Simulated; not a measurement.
HfPt: several calculations on one system

## 1. A change

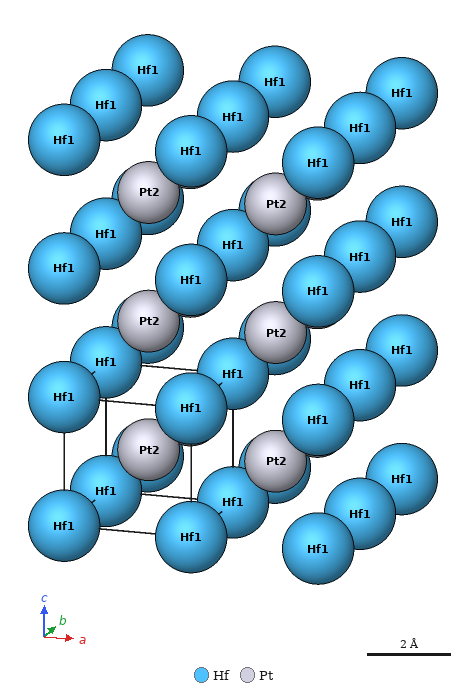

The starting point is a symmetric starting cell of HfPt. The picture is a spheres-only view of the cell of the calculation, repeated 2 × 2 × 3 with one cell outlined, seen slightly off an axis.

These are results of an electronic-structure code, DFT PBEsol, scalar-relativistic, plane waves, PAW, not measurements. (plane-wave cutoff 420 eV; k-point mesh 14 × 14 × 14; occupations gaussian; smearing width 0.1 eV; no spin polarisation)

Now this is done to it. All lengths are scaled by −1.0 % (volume −3.1 %), the atoms keeping their fractional coordinates. No relaxation follows. The starting cell wasn't computed here and needn't be at equilibrium, so the pressure needn't be due to the change alone.

### What is the effect?

The pressure is 21.4 GPa (not all of it need come from the change, since the unchanged cell can be under pressure at this level too). All forces vanish by symmetry. Among the bonded contacts that change: Hf–Pt 2.797 → 2.768 Å. The space group stays Pm-3m (No. 221).

## 2. A change

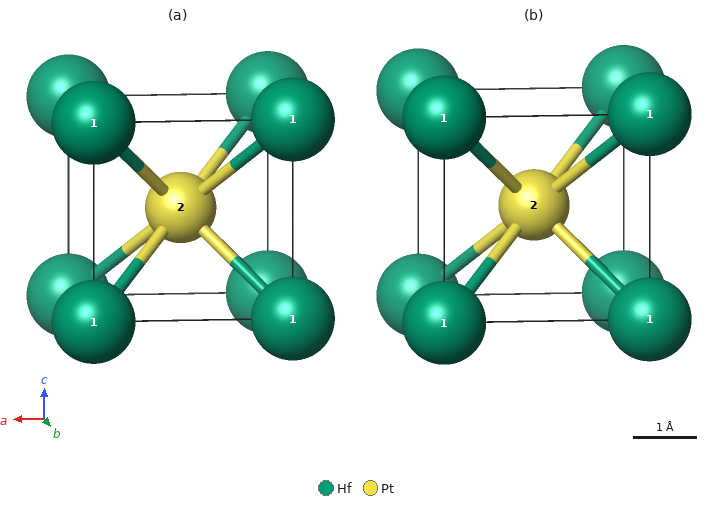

Left: a symmetric starting cell of HfPt. Right: the same structure after one change, at the same scale. Style: ball-and-stick. Shown: the cell of the calculation, from a free direction.

Method: DFT r2SCAN, scalar-relativistic, plane waves, PAW. Set-up: plane-wave cutoff 500 eV; k-point mesh 14 × 14 × 14; occupations gaussian; smearing width 0.1 eV; no spin polarisation.

**What distinguishes the right structure from the left one?**

All lengths are scaled by +3.1 % (volume +9.5 %), the atoms keeping their fractional coordinates. No relaxation follows. The starting cell wasn't computed here and needn't be at equilibrium, so the pressure needn't be due to the change alone.

**How do the computed properties respond?**

The pressure is −2.4 GPa (not all of it need come from the change, since the unchanged cell can be under pressure at this level too). All forces vanish by symmetry. Among the bonded contacts that change: Hf–Pt 2.797 → 2.883 Å. The space group stays Pm-3m (No. 221).

## 3. Distortion

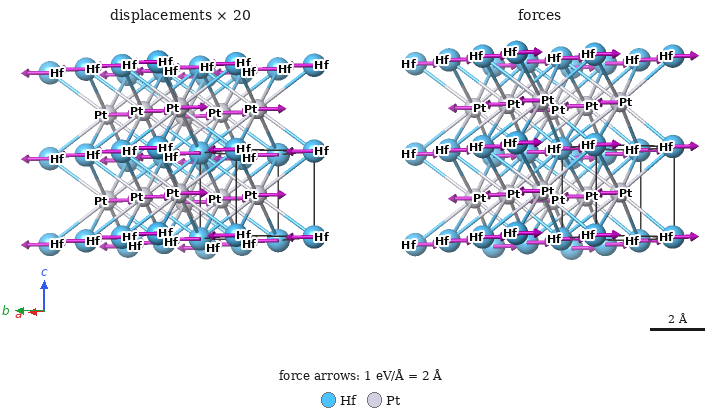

Left: a symmetric starting cell of HfPt, with purple arrows for the displacements applied to it (without the part that the change of the cell carries along). Right: the displaced structure with the computed forces. Besides, the cell is strained by +6.1 % along [1 −1 0], +5.4 % along c, −1.9 % along [1 1 0] (volume +9.6 %). A ball-and-stick model of the cell of the calculation, repeated 3 × 2 × 2 with one cell outlined, seen from a free direction.

Level of theory: DFT PBEsol, scalar-relativistic, plane waves, PAW. (plane-wave cutoff 420 eV; k-point mesh 12 × 12 × 12; occupations gaussian; smearing width 0.1 eV; no spin polarisation)

How do the forces relate to the distortion?

Atoms are displaced by 0.06 Å relative to the cell: Hf 0.06 Å along [1 1 0], Pt 0.06 Å along [−1 −1 0]. No relaxation follows. The starting cell wasn't computed here and needn't be at equilibrium, so the pressure needn't be due to the change alone. The pressure is −4.6 GPa (not all of it need come from the change, since the unchanged cell can be under pressure at this level too). The principal stresses (compression positive) are −0.6 GPa along [1 1 0], −5.0 GPa along c, −8.3 GPa along [1 −1 0]. The largest forces, 0.53 eV/Å, act on Hf and Pt; on the Pt atom it points along [1 1 0]. The forces point straight back along the displacements (cosine −1.00). Near-neighbour distances before and after: Hf–Pt 2.797 → 2.720 to 2.963 Å. The space group (tolerance 0.01 Å) goes from Pm-3m (No. 221) to Amm2 (No. 38).

Wall time of the runs with 2 atoms in the input: PBEsol single point (2 runs), 8.5 to 30 s each; r2SCAN single point, 26 s. They ran on one thread (processor not recorded). Launch command: `dft run input.yaml --threads 1 --pin off --max-ram 1331MiB --backend cpu --events-out ev --progress --plain --runs-dir out`. This isn't a like-for-like benchmark. The program was a development build.
